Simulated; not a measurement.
**Ge5H3: geometry relaxation (part 4 of 4)**

Ge5H3 (slab, 8 atoms in the cell); DFT r2SCAN, scalar-relativistic, plane waves, PAW, spin-polarised; cutoff 500 eV, 7×7×1 k-mesh, Gaussian smearing of 0.05 eV, collinear spins. The structure derives from an entry of the Crystallography Open Database. The input holds or restrains some coordinates.

Geometry of the input (Å; fractional positions):
```
4.0128  0.0000  0.0000
0.0000  4.0128  0.0000
0.0000  0.0000  25.5873
H  0.5000  0.8215  0.3322
H  0.5000  0.1785  0.3322
Ge 0.5000  0.5000  0.3679
Ge 0.0000  0.5000  0.4233
Ge 0.0000  0.0000  0.4783
Ge 0.5000  0.0000  0.5337
Ge 0.5000  0.5000  0.5903
H  0.5000  0.5000  0.6497
```

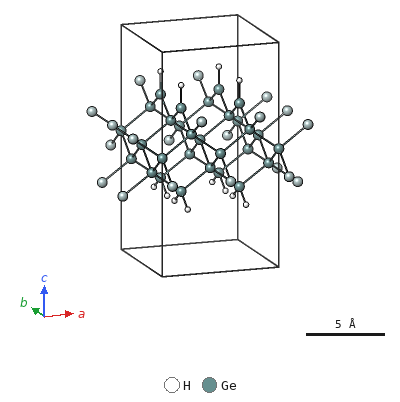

**Figure 1.** The geometry at step 3 of the log (ball-and-stick view of the 2 × 2 repeat of the cell, with the vacuum cut short, seen slightly off an axis; neighbours outside the cell are drawn fainter).

Output, continued:
```
SCF iter   1: F=—  HF=-21560.320344 eV  |F-HF|=—  |Δ(HF+E_count)|=         —  Δρ=7.75e-8 (↑7.68e-8 ↓7.75e-8)  dr2=3.23e-11  dr2_τ=3.69e-13  dr2_m=1.45e-11  M=-0.000 μB ∫|m|=0.000 μB  β_m=1.20  ethr=1.00e-12  p=-0.007 e·Å  D=-3.11e-3 V/Å  ΔV_dip=0.08 eV  dr2_dipole=3.94e-12  V_vac-E_F(+/−)=4.34/4.26 eV  ⟨swp⟩=2.3  Hψ=4537  notcnv=0
efield: sawtooth ramp at fractional position 0.9410 (kept from the solve that this one continues, or follows in the run), width 0.1000; the density the first Hamiltonian is built on has a dipole p = -0.007 e·Å; the dipole correction subtracts the counter field D = -3.11e-3 V/Å, which shifts the + side's vacuum level by +0.08 eV against the − side's; the planar-averaged density in the ramp window peaks in size at 2.6e-7 e/Å³
preconditioner: auto → Resta (q_TF=auto, 2.045 Å⁻¹)  ε∞=1.5  [insulator: Δε(μ)=0.112 eV  Ē_g=22.735 eV  σ=0.050 eV  W_gap=0.84  n_scr=60 (ndim 8)  ℏωp=15.6 eV  f_vac=0.641  D(μ)=1.27/eV (n_scr^D=6)  ε∞_Penn≈1.5  vacuum switching on, ρ_ref=3.7e-2 e/Å³]
spin=Collinear: Resta preconditioning applied to the charge; magnetization (m = ρ↑ − ρ↓) channel mixes plain (no charge-response kernel on spin).
SCF iter   2: F=-21560.320344 eV  HF=-21560.320344 eV  |F-HF|=1.78e-10  |Δ(HF+E_count)|=  4.11e-10  Δρ=6.42e-8 (↑5.82e-8 ↓6.42e-8)  dr2=2.40e-11  dr2_τ=1.58e-13  dr2_m=1.06e-11  M=-0.000 μB ∫|m|=0.000 μB  ethr=1.00e-12  p=-0.007 e·Å  D=-3.11e-3 V/Å  ΔV_dip=0.08 eV  dr2_dipole=6.65e-12  V_vac-E_F(+/−)=4.34/4.26 eV  ⟨swp⟩=7.4  Hψ=6646  notcnv=0
the starting moments were not kept: the SCF closed with an absolute magnetisation of 1.2e-4 μB, where they sum to 1 μB in size (1 site). That is at most 0.1 of that sum. Measured as dr2_m measures the in/out step, that magnetisation stands 1.2e-9 eV from none, at or under the dr2_threshold of 1.0e-7 eV: it is no larger than a step whose dr2_m would equal this threshold.
SCF 5 converged in 2 iterations: F = -21560.320344 eV  dr2 = 2.40e-11
WARN: The output density's exchange-correlation potential varies sharply where the density is thin. Do not read a vacuum level from v_tot or v_xc, or from such a field of the output density. On a cell that repeats whose density bears no net charge and no dipole along the vacuum's axis use v_es (v_loc + v_h of the components); under efield.dipole_correction with no amplitude use v_es + v_field, which holds any external_charges[].barrier, or the levels of the report's work_function block, which leave it out; under a non-zero efield.amplitude the vacuum is tilted and has no level; on a cell that repeats and bears such a dipole with no correction it is tilted too, and efield.dipole_correction with no amplitude gives each side of its ramp a level where efield: is served; in a cell that repeats whose density bears a net charge (total_charge, or a fill off its count) it is curved and has none; of a slab under crystal.periodic whose density bears no net charge use v_es, which has a level on each side, short of where the two are joined; of another it falls or rises all the way out and has none; of a slab beside external_charges read slab_vacuum_level instead, which it has where they leave it neutral. The grid or the basis barely resolves most such structure, and the values can differ between equally converged runs; as a rule a tighter scf.convergence.dr2_threshold does not remove it. Where the density itself ripples (under the LDA too) a higher basis.ecutwfc lessens it. The files hold the spikes' plane waves up to the density's cutoff. Files: v_tot_of_output_density and the like, and their columns of v_z.tsv (output.write_potential); v_xc_of_output_density and the like, and their columns of v_comp_z.tsv (output.write_potential_components). Measured: with its Gaussian average of σ = 0.25 Å subtracted twice, the exchange-correlation potential is over 0.1 eV at 5183 of the grid points where the equally averaged density (valence and model cores) is under 1e-3 e/Å³, and 2.64 eV at the most among them, at an averaged density of 9.7e-4 e/Å³. The input density's (outcome.potential() and, of a run that writes arrays, v_tot and v_xc) is over 0.1 eV, so measured, at 2390 points of its own thin density, 2.63 eV at the most. See output.write_potential in the manual, Limitations
SCF converged after 2 iterations
Stability not checked: this state was not tested for a lower state beside it, because the mixer in use, unlike msr1, does not test its closes by its own steps (another_mixer; see scf.mixing.algorithm and scf.lower_state_search)
Magnetization: -0.0001 μB (36.4999 up, 36.5001 down)
Absolute magnetization: 0.0001 μB (∫|ρ↑−ρ↓|, with the PAW one-centre terms)
Spin contamination: 0.0000 ħ² per cell (⟨S²⟩ above its minimum at these occupations)
Per-site moments (μB) at R_I (Å): [(-1.2525655457088843e-6, 0.5909874531626004), (-1.2525655456218428e-6, 0.5909874531626004), (-4.170022562548521e-7, 0.6517705330305139), (-1.937032268426308e-6, 1.0119878685974175), (-8.985589523433421e-6, 1.0119878685974175), (3.038029694166102e-6, 0.9824005837292593), (-4.109624719997591e-6, 0.6295778358144821), (4.468711954115663e-7, 0.6295778358144821)]
Free energy (F): -21560.320344 eV
Harris-Foulkes:  -21560.320344 eV  (|F-HF|=1.78e-10)
Internal energy: -21560.318753 eV  (E = F + TS)
E sigma→0 (E₀):  -21560.319548 eV
Entropy (-TS):   -0.001591 eV (-0.199 meV/atom)
Fermi energy:    -0.704890 eV
Dipole field:    D = -0.003107 V/Å  (p = -0.007074 e·Å, saw-weighted, corrected)
Work function:   Φ+ = 4.3353 eV   Φ− = 4.2558 eV
Levels:          The Fermi level and band energies are counted from a zero that moves with the ramp; work functions are not
--- Per-component energies (eV) ---
  E_band       = -1445.935968
  E_kinetic    = 592.387288
  E_local      = -77680.717862  (includes V_loc(G=0)·N_el)
  E_nonlocal   = 2105.600181
  E_hartree    = 37761.275201
  E_xc         = -370.116439
  E_vxc        = -374.700482  (∫ρ·V_xc dr)
  E_paw        = -10173.336132  (= ΣΔE_a)
  E_vpaw       = -1632.396204  (= ΣTr[D̂ρ^β])
  E_aug_tail   = -0.001161  (compensation charges beyond the density's cutoff)
  E_vtau       = 21.427085  (kinetic-family band-sum trace: ∫τ·v_τ [+ j·A + Jᵃ·Aᵃ] dr)
  E_efield     = 0.000011  (sawtooth field / dipole correction)
  E_vefield    = -0.084948  (∫n·V_field dr)
  E_ewald      = 26210.018988
  E_core_change = -5.428829  (= ΣΔE_core)
  E_smearing   = -0.001591  (= −TS)
  E_closure    = -0.000000  (closes the sum)
  Σ components = -21560.320344   (vs F -21560.320344, Δ=0.00e0)
--- Forces (eV/Å), atoms counted from 1 ---
  atom   1  H      0.00000000    -0.77351869     0.32801426
  atom   2  H      0.00000000     0.77351869     0.32801426
  atom   3  Ge     0.00000000     0.00000000    -0.39359244
  atom   4  Ge     0.00000000     0.00000000    -0.25906576
  atom   5  Ge     0.00000000     0.00000000     0.01738006
  atom   6  Ge     0.00000000     0.00000000    -0.01376198
  atom   7  Ge     0.00000000     0.00000000    -0.00843257
  atom   8  H      0.00000000     0.00000000     0.00144458
  max |Σ_I F_I| component: 4.11e-7 eV/Å
--- Band table (eV; the first three rows and the last of 32) ---
  k-point 0 ↑: bands = ["-26.2228", "-26.2070", "-26.2033", "-26.1514", "-26.1436", "-26.0987", "-26.0416", "-26.0159", "-26.0025", "-25.9900", "-25.9595", "-25.9564", "-25.9348", "-25.9344", "-25.8955", "-25.8867", "-25.8618", "-25.8552", "-25.8521", "-25.8101", "-25.7617", "-25.7571", "-25.7266", "-25.7058", "-25.6764", "-13.5212", "-12.3764", "-10.5297", "-8.2594", "-5.8594", "-3.7574", "-3.3325", "-3.0279", "-2.9962", "-1.9273", "-1.5580", "0.0996", "0.5335", "0.8192", "1.0906", "1.4670", "2.9183", "3.4323", "3.4705", "3.5502"]
  k-point 1 ↑: bands = ["-26.2376", "-26.2071", "-26.2055", "-26.1406", "-26.1393", "-26.1010", "-26.0421", "-26.0078", "-26.0024", "-25.9858", "-25.9687", "-25.9626", "-25.9320", "-25.9284", "-25.8980", "-25.8894", "-25.8652", "-25.8539", "-25.8427", "-25.8108", "-25.7746", "-25.7441", "-25.7269", "-25.7053", "-25.6759", "-13.3545", "-12.2357", "-10.3994", "-8.3379", "-6.1692", "-4.4438", "-4.1686", "-3.1962", "-2.9015", "-2.3031", "-1.8701", "0.6790", "0.8860", "1.1386", "1.8046", "2.3043", "2.8016", "3.6381", "3.7427", "4.0016"]
  k-point 2 ↑: bands = ["-26.2516", "-26.2169", "-26.2097", "-26.1344", "-26.1242", "-26.0998", "-26.0487", "-26.0133", "-25.9968", "-25.9893", "-25.9689", "-25.9598", "-25.9272", "-25.9092", "-25.9048", "-25.8936", "-25.8656", "-25.8512", "-25.8378", "-25.8113", "-25.7803", "-25.7391", "-25.7276", "-25.7032", "-25.6747", "-12.8739", "-11.8768", "-10.1630", "-8.5673", "-7.0769", "-5.6584", "-5.1114", "-3.7309", "-2.8196", "-2.3659", "-1.7839", "0.5938", "1.0493", "1.2208", "2.0821", "3.1416", "3.8004", "4.0508", "4.2562", "4.4519"]
  k-point 15 ↓: bands = ["-26.2560", "-26.2424", "-26.1987", "-26.1400", "-26.1019", "-26.0695", "-26.0377", "-26.0207", "-26.0043", "-25.9987", "-25.9815", "-25.9484", "-25.9414", "-25.9337", "-25.9032", "-25.8821", "-25.8625", "-25.8365", "-25.8217", "-25.8068", "-25.7709", "-25.7419", "-25.7288", "-25.7101", "-25.6797", "-10.7459", "-10.3723", "-9.9171", "-9.4399", "-8.9230", "-6.9955", "-5.2749", "-4.4622", "-4.2955", "-3.8534", "-3.7528", "-1.5100", "1.2040", "1.5114", "1.7605", "2.4213", "3.5901", "4.3289", "4.5486", "5.4309"]
--- Relaxed structure (4 steps of the walk, 4 accepted, 0 SCFs on fresh bases) ---
  F+E_penalty+E_count = -21560.32034351 eV   max|allowed force component| = 1.738e-2 eV/Å
  atoms:
    - { symbol: H, position: [0.5, 0.8214857833, 0.3321960464] }
    - { symbol: H, position: [0.5, 0.1785142167, 0.3321960464] }
    - { symbol: Ge, position: [0.5, 0.5, 0.36785014] }
    - { symbol: Ge, position: [0.0, 0.5, 0.42329764949999993] }
    - { symbol: Ge, position: [0.0, 0.0, 0.4784707733957219] }
    - { symbol: Ge, position: [0.5, 0.0, 0.5351783274871755] }
    - { symbol: Ge, position: [0.5, 0.5, 0.5853220027804399] }
    - { symbol: H, position: [0.5, 0.5, 0.6449707066585127] }
--- Löwdin populations: 8 sites ---
  site symbol       q [e]    m [muB]
     0      H      1.0360    -0.0000
     1      H      1.0360    -0.0000
     2     Ge     13.8239    -0.0000
     3     Ge     14.0251    -0.0000
     4     Ge     13.9458    -0.0000
     5     Ge     13.9512     0.0000
     6     Ge     13.9629    -0.0001
     7      H      0.9997     0.0000
  spilling = 0.003007 (of n_electrons = 73.000000)
```

Trajectory as extended XYZ (Å, eV, eV/Å), 4 frames, from step=1 to step=4:
```
8
Lattice="4.0128 0.0000 0.0000 0.0000 4.0128 0.0000 0.0000 0.0000 25.5873" Properties=species:S:1:pos:R:3:forces:R:3 step=1 energy=-21560.22747
H     2.0064    3.2965    8.5000    0.0000  -0.7898   0.3321
H     2.0064    0.7163    8.5000    0.0000   0.7898   0.3321
Ge    2.0064    2.0064    9.4123    0.0000   0.0000  -0.4244
Ge    0.0000    2.0064   10.8310    0.0000   0.0000  -0.3062
Ge    0.0000    0.0000   12.2373    0.0000   0.0000   0.0133
Ge    2.0064    0.0000   13.6569    0.0000   0.0000   1.1836
Ge    2.0064    2.0064   15.1046    0.0000   0.0000  -1.2382
H     2.0064    2.0064   16.6246    0.0000   0.0000   0.1077
8
Lattice="4.0128 0.0000 0.0000 0.0000 4.0128 0.0000 0.0000 0.0000 25.5873" Properties=species:S:1:pos:R:3:forces:R:3 step=2 energy=-21560.31256
H     2.0064    3.2965    8.5000    0.0000  -0.7718   0.3279
H     2.0064    0.7163    8.5000    0.0000   0.7718   0.3279
Ge    2.0064    2.0064    9.4123    0.0000   0.0000  -0.3822
Ge    0.0000    2.0064   10.8310    0.0000   0.0000  -0.1989
Ge    0.0000    0.0000   12.2538    0.0000   0.0000  -0.2153
Ge    2.0064    0.0000   13.6882    0.0000   0.0000  -0.1989
Ge    2.0064    2.0064   14.9326    0.0000   0.0000   0.3264
H     2.0064    2.0064   16.4585    0.0000   0.0000   0.0133
8
Lattice="4.0128 0.0000 0.0000 0.0000 4.0128 0.0000 0.0000 0.0000 25.5873" Properties=species:S:1:pos:R:3:forces:R:3 step=3 energy=-21560.32034
H     2.0064    3.2965    8.5000    0.0000  -0.7735   0.3280
H     2.0064    0.7163    8.5000    0.0000   0.7735   0.3280
Ge    2.0064    2.0064    9.4123    0.0000   0.0000  -0.3936
Ge    0.0000    2.0064   10.8310    0.0000   0.0000  -0.2591
Ge    0.0000    0.0000   12.2428    0.0000   0.0000   0.0174
Ge    2.0064    0.0000   13.6938    0.0000   0.0000  -0.0138
Ge    2.0064    2.0064   14.9768    0.0000   0.0000  -0.0084
H     2.0064    2.0064   16.5031    0.0000   0.0000   0.0014
8
Lattice="4.0128 0.0000 0.0000 0.0000 4.0128 0.0000 0.0000 0.0000 25.5873" Properties=species:S:1:pos:R:3:forces:R:3 step=4 energy=-21560.32034
H     2.0064    3.2965    8.5000    0.0000  -0.7735   0.3280
H     2.0064    0.7163    8.5000    0.0000   0.7735   0.3280
Ge    2.0064    2.0064    9.4123    0.0000   0.0000  -0.3936
Ge    0.0000    2.0064   10.8310    0.0000   0.0000  -0.2591
Ge    0.0000    0.0000   12.2428    0.0000   0.0000   0.0174
Ge    2.0064    0.0000   13.6938    0.0000   0.0000  -0.0138
Ge    2.0064    2.0064   14.9768    0.0000   0.0000  -0.0084
H     2.0064    2.0064   16.5031    0.0000   0.0000   0.0014
```

Results in brief:

- outcome: converged under the restraints of the input
- electrons treated: 73
- free energy: −21560.3203 eV
- work function, top face: 4.34 eV
- work function, bottom face: 4.26 eV
- Fermi energy: −0.705 eV
- gap on the k-point mesh: none (metallic)
- net moment of the cell: 0.00 μB
- integrated absolute moment: 0.00 μB
- final volume: 412.03 Å³
- work function (upper face): 4.34 eV
- largest force (length of the vector) at the end, held atoms and coordinates included: 0.840 eV/Å
- hardware: 2 threads of Intel Xeon (Sapphire Rapids), 32 GiB of memory available, shared host
- wall time: 4.3 min (CPU time 8.5 min)
- peak memory: 1.7 GiB

Remarks:

The electronic state found may not be the lowest one. Warnings of the run: starting moments were lost or changed; the exchange-correlation potential is rough where the density is thin.
